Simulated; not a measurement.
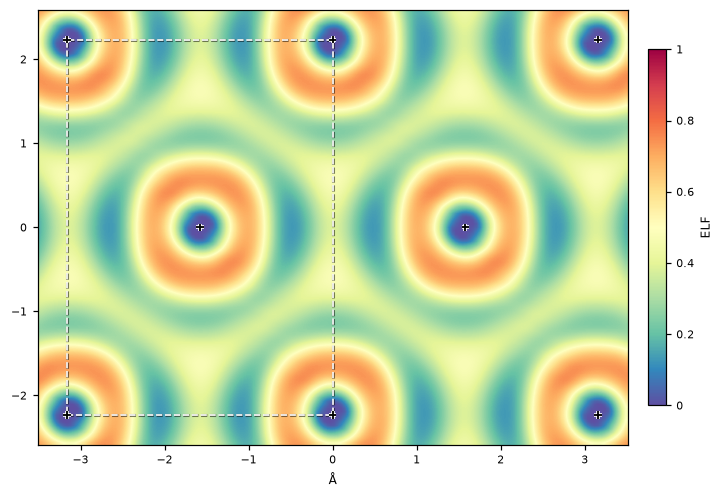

The electron localisation function on a plane through atoms (crosses mark nuclei in the plane).

The calculation used DFT PBE+D3(BJ), scalar-relativistic, plane waves, PAW.

Candidates:
A. Ga4As4H3Cl (slab), a = 8.03 Å, b = 5.68 Å, c = 25.06 Å, α = 90.00°, β = 90.00°, γ = 90.00°. Relaxed with some atoms or directions held in place (force components of up to 0.5 eV/Å remain).
B. W8Cl (slab), a = 6.32 Å, b = 6.32 Å, c = 22.74 Å, α = 90.00°, β = 90.00°, γ = 90.00°. Relaxed with some atoms or directions held in place (force components of up to 1.7 eV/Å remain).
C. W, a = 3.16 Å, b = 3.16 Å, c = 3.16 Å, α = 90.00°, β = 90.00°, γ = 90.00°. Space group Im-3m.

**Which system is this?**

Candidate C: W on the (11̄0) plane of the conventional cell, which holds W. W–W (2.74 Å): the ELF is about 0.35 at the midpoint.

Run times: 3 timed runs behind this needed 1.4 s to 13 min of wall time each, on 4 threads of Intel Xeon 6975P-C (Granite Rapids) or Intel Xeon at 2.5 GHz (Skylake/Cascade Lake). The hosts were shared, and the program was a development build.
